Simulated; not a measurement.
## What a change does: band-structure calculation on SiO₂

System: SiO₂ (P4₂/mnm, 6 atoms in the cell).
Method of run 1: DFT, r2SCAN, plane waves, PAW, no spin polarisation.

The structure derives from an entry of the Crystallography Open Database. The geometry comes from this level: r2SCAN. Text and figures count atoms from 1; the logs count them from 0 in places.

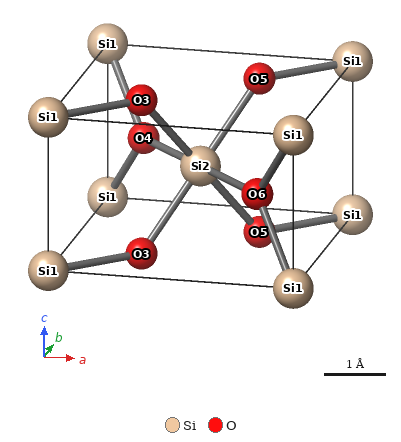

Figure 1. The structure (ball-and-stick view of the cell of the calculation, seen at an oblique angle; atoms are numbered from 1 in the order of the input).

**Input file, run 1**
```yaml
crystal:
  lattice:
    - [4.1851894808, 0.0, 0.0]
    - [0.0, 4.1851894808, 0.0]
    - [0.0, 0.0, 2.6688395721]
  atoms:
    - { symbol: Si, position: [0.0, 0.0, 0.0] }
    - { symbol: Si, position: [0.5, 0.5, 0.5] }
    - { symbol: O, position: [0.3061010378, 0.3061010378, 0.0] }
    - { symbol: O, position: [0.1938989622, 0.8061010378, 0.5] }
    - { symbol: O, position: [0.6938989622, 0.6938989622, 0.0] }
    - { symbol: O, position: [0.8061010378, 0.1938989622, 0.5] }
kpoints:
  mp_grid: { grid: [6, 6, 10] }
  band_path:
    path:
      - [0.0, 0.0, 0.0]
      - [0.0, 0.5, 0.0]
      - [0.5, 0.5, 0.0]
      - [0.0, 0.0, 0.5]
      - [0.0, 0.5, 0.5]
      - [0.5, 0.5, 0.5]
    npoints: 1
hamiltonian:
  xc: r2scan
scf:
  occupations: { method: fixed }
  n_extra_bands: 5
output:
  forces: true
  stress: true
  eigenvalues: true
```

Launched with:
```bash
dft run input.yaml --threads 2 --pin off --max-ram 3686MiB --backend cpu --events-out ev --progress --plain --runs-dir out
```

Hardware: 2 threads of Arm Neoverse V1, 24 GiB of memory available, shared host.

**Output, shortened to warnings, some set-up lines, iterations and results (run 1)**
```
Basis set: ecut = 500 eV, 1177 PW (Γ), exchange–correlation on 128×128×80 points (64 copies of the dense FFT grid, shifted against one another)
Symmetry: 16 space group operations
k-points: 60 of 360
Initial density: superposition of atomic densities (neutral atoms: chi_scale 0, normalization atom), corrected by the library's trained network
[...]
SCF iter   1: F=—  HF=-3559.039824 eV  |F-HF|=—  |Δ(HF+E_count)|=         —  Δρ=1.17e-2  dr2=5.83e-2  dr2_τ=5.22e-1  ethr=1.77e-3  ⟨swp⟩=5.0  Hψ=5939  notcnv=0  defer=180
SCF iter   2: F=—  HF=-3559.336157 eV  |F-HF|=—  |Δ(HF+E_count)|=   2.96e-1  Δρ=6.39e-3  dr2=7.27e-3  dr2_τ=1.51e-3  ethr=1.82e-4  ⟨swp⟩=3.0  Hψ=2941  notcnv=0  defer=180
SCF iter   3: F=—  HF=-3559.336984 eV  |F-HF|=—  |Δ(HF+E_count)|=   8.27e-4  Δρ=1.89e-3  dr2=6.29e-4  dr2_τ=1.08e-4  ethr=2.27e-5  ⟨swp⟩=3.0  Hψ=2149  notcnv=0  defer=180
SCF iter   4: F=—  HF=-3559.337039 eV  |F-HF|=—  |Δ(HF+E_count)|=   5.49e-5  Δρ=2.09e-4  dr2=1.07e-5  dr2_τ=1.35e-6  ethr=1.96e-6  ⟨swp⟩=2.5  Hψ=2133  notcnv=0  defer=180
SCF iter   5: F=—  HF=-3559.337037 eV  |F-HF|=—  |Δ(HF+E_count)|=   2.02e-6  Δρ=7.66e-5  dr2=2.27e-6  dr2_τ=1.21e-7  ethr=3.35e-8  ⟨swp⟩=2.0  Hψ=2035  notcnv=0  defer=113
SCF iter   6: F=—  HF=-3559.337037 eV  |F-HF|=—  |Δ(HF+E_count)|=   1.87e-8  Δρ=1.81e-5  dr2=1.15e-7  dr2_τ=3.41e-9  ethr=7.08e-9  ⟨swp⟩=2.3  Hψ=2028  notcnv=0  defer=113
SCF iter   7: F=-3559.337037 eV  HF=-3559.337037 eV  |F-HF|=2.33e-10  |Δ(HF+E_count)|=   1.11e-8  Δρ=1.71e-6  dr2=9.69e-10  dr2_τ=4.39e-11  ethr=3.13e-10  ⟨swp⟩=11.0  Hψ=6791 …
SCF 1 converged in 7 iterations: F = -3559.337037 eV  dr2 = 9.69e-10
NSCF: frozen V_eff on 6 k-points
SCF converged after 7 iterations
Free energy (F): -3559.337037 eV
Harris-Foulkes:  -3559.337037 eV  (|F-HF|=2.33e-10)
Internal energy: -3559.337037 eV  (E = F + TS)
E sigma→0 (E₀):  -3559.337037 eV
Fermi energy:    10.117295 eV
--- Per-component energies (eV) ---
  E_band       = 42.575817
  E_kinetic    = 820.125603
  E_local      = -1224.615630  (includes V_loc(G=0)·N_el)
  E_nonlocal   = 231.724373
  E_hartree    = 437.784227
  E_xc         = -404.026857
  E_vxc        = -533.686459  (∫ρ·V_xc dr)
  E_paw        = -1683.068643  (= ΣΔE_a)
  E_vpaw       = -158.448410  (= ΣTr[D̂ρ^β])
  E_aug_tail   = 0.004655  (compensation charges beyond the density's cutoff)
  E_vtau       = 31.904273  (kinetic-family band-sum trace: ∫τ·v_τ [+ j·A + Jᵃ·Aᵃ] dr)
  E_ewald      = -1736.984135
  E_core_change = -0.280630  (= ΣΔE_core)
  E_smearing   = -0.000000  (= −TS)
  E_closure    = 0.000000  (closes the sum)
  Σ components = -3559.337037   (vs F -3559.337037, Δ=0.00e0)
--- Forces (eV/Å), atoms counted from 1 ---
  atom   1  Si    -0.00000000     0.00000000     0.00000000
  atom   2  Si    -0.00000000     0.00000000     0.00000000
  atom   3  O     -0.00000406    -0.00000406     0.00000000
  atom   4  O      0.00000406    -0.00000406     0.00000000
  atom   5  O      0.00000406     0.00000406     0.00000000
  atom   6  O     -0.00000406     0.00000406     0.00000000
  max |Σ_I F_I| component: 1.73e-18 eV/Å
--- Stress (GPa, compression-positive) ---
        0.000923       0.000000       0.000000
        0.000000       0.000923       0.000000
        0.000000       0.000000      -0.000025
  P = ⅓ Tr σ = 0.0006 GPa (0.006 kbar)
```

The input of run 2 differs as follows (lines with − go, lines with + come):
```diff
-  xc: r2scan
+  xc: pbe
```

What does this change do to the results?

The total energies belong to different methods, so their difference says nothing on which is more stable or more accurate. The gap on the mesh goes from 6.51 to 5.56 eV. The pressure goes from 0.00 to 9.59 GPa. The largest force goes from 0.000 to 0.083 eV/Å. The functional changes from r2SCAN to PBE. The SCF takes 6 iterations against 7. The default cutoff goes from 500 to 420 eV with the change. The plane waves at Γ go from 1177 to 913. On the same kind of shared host run 2 took about 0.45 times as long.

**Output, shortened to warnings, some set-up lines, iterations and results (run 2)**
```
Basis set: ecut = 420 eV, 913 PW (Γ), exchange–correlation on 60×60×36 points (8 copies of the dense FFT grid, shifted against one another)
Symmetry: 16 space group operations
k-points: 60 of 360
Initial density: superposition of atomic densities (neutral atoms: chi_scale 0, normalization atom), corrected by the library's trained network
[...]
SCF iter   1: F=—  HF=-3546.975034 eV  |F-HF|=—  |Δ(HF+E_count)|=         —  Δρ=3.24e-3  dr2=1.81e-3  ethr=1.77e-3  ⟨swp⟩=4.5  Hψ=5811  notcnv=0  defer=180
SCF iter   2: F=—  HF=-3546.975630 eV  |F-HF|=—  |Δ(HF+E_count)|=   5.96e-4  Δρ=1.55e-3  dr2=3.72e-4  ethr=5.64e-6  ⟨swp⟩=2.0  Hψ=2760  notcnv=0  defer=180
SCF iter   3: F=—  HF=-3546.975709 eV  |F-HF|=—  |Δ(HF+E_count)|=   7.87e-5  Δρ=6.78e-4  dr2=5.77e-5  ethr=1.16e-6  ⟨swp⟩=2.0  Hψ=2041  notcnv=0  defer=180
SCF iter   4: F=—  HF=-3546.975673 eV  |F-HF|=—  |Δ(HF+E_count)|=   3.58e-5  Δρ=9.27e-5  dr2=2.28e-6  ethr=1.80e-7  ⟨swp⟩=2.1  Hψ=2112  notcnv=0  defer=164
SCF iter   5: F=—  HF=-3546.975674 eV  |F-HF|=—  |Δ(HF+E_count)|=   4.51e-7  Δρ=3.06e-5  dr2=2.90e-7  ethr=7.12e-9  ⟨swp⟩=2.0  Hψ=2110  notcnv=0  defer=168
SCF iter   6: F=-3546.975674 eV  HF=-3546.975674 eV  |F-HF|=8.76e-9  |Δ(HF+E_count)|=   7.40e-8  Δρ=6.94e-6  dr2=1.33e-8  ethr=3.13e-10  ⟨swp⟩=10.7  Hψ=6718  notcnv=0
SCF 1 converged in 6 iterations: F = -3546.975674 eV  dr2 = 1.33e-8
NSCF: frozen V_eff on 6 k-points
SCF converged after 6 iterations
Free energy (F): -3546.975674 eV
Harris-Foulkes:  -3546.975674 eV  (|F-HF|=8.76e-9)
Internal energy: -3546.975674 eV  (E = F + TS)
E sigma→0 (E₀):  -3546.975674 eV
Fermi energy:    10.527696 eV
--- Per-component energies (eV) ---
  E_band       = 65.158754
  E_kinetic    = 815.589008
  E_local      = -1221.718626  (includes V_loc(G=0)·N_el)
  E_nonlocal   = 236.601439
  E_hartree    = 433.789241
  E_xc         = -412.317234
  E_vxc        = -480.114497  (∫ρ·V_xc dr)
  E_paw        = -1661.945533  (= ΣΔE_a)
  E_vpaw       = -152.790923  (= ΣTr[D̂ρ^β])
  E_aug_tail   = 0.010166  (compensation charges beyond the density's cutoff)
  E_ewald      = -1736.984135
  E_smearing   = -0.000000  (= −TS)
  E_closure    = -0.000000  (closes the sum)
  Σ components = -3546.975674   (vs F -3546.975674, Δ=0.00e0)
--- Forces (eV/Å), atoms counted from 1 ---
  atom   1  Si    -0.00000000    -0.00000000     0.00000000
  atom   2  Si    -0.00000000     0.00000000     0.00000000
  atom   3  O     -0.05859981    -0.05859981     0.00000000
  atom   4  O      0.05859981    -0.05859981     0.00000000
  atom   5  O      0.05859981     0.05859981     0.00000000
  atom   6  O     -0.05859981     0.05859981     0.00000000
  max |Σ_I F_I| component: 2.08e-17 eV/Å
--- Stress (GPa, compression-positive) ---
        9.184036       0.000000       0.000000
        0.000000       9.184036       0.000000
        0.000000       0.000000      10.400276
  P = ⅓ Tr σ = 9.5894 GPa (95.894 kbar)
```

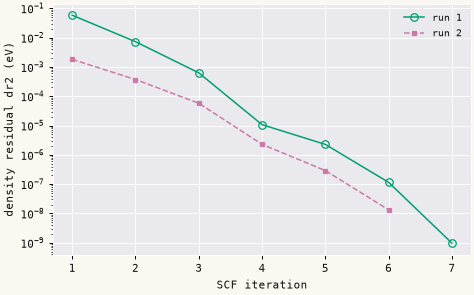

Figure 2. Convergence of the two runs: density residual dr2 against the SCF iteration. Run 1 takes 7 iterations in all, and run 2 takes 6.

**The two runs side by side**

```tsv
quantity	run 1	run 2
outcome	converged	converged
free energy per atom (eV)	−593.2228	−591.1626
gap on the mesh (eV)	6.51	5.56
pressure (GPa)	0.00	9.59
largest force (eV/Å)	0.000	0.083
SCF iterations	7	6
irreducible k-points	60	60
plane waves at Γ	1177	913
wall time (shared host)	5.2 s	2.3 s
```

For run 2: The cell is under a pressure of 9.6 GPa at this level, so it is not at its volume of zero pressure.
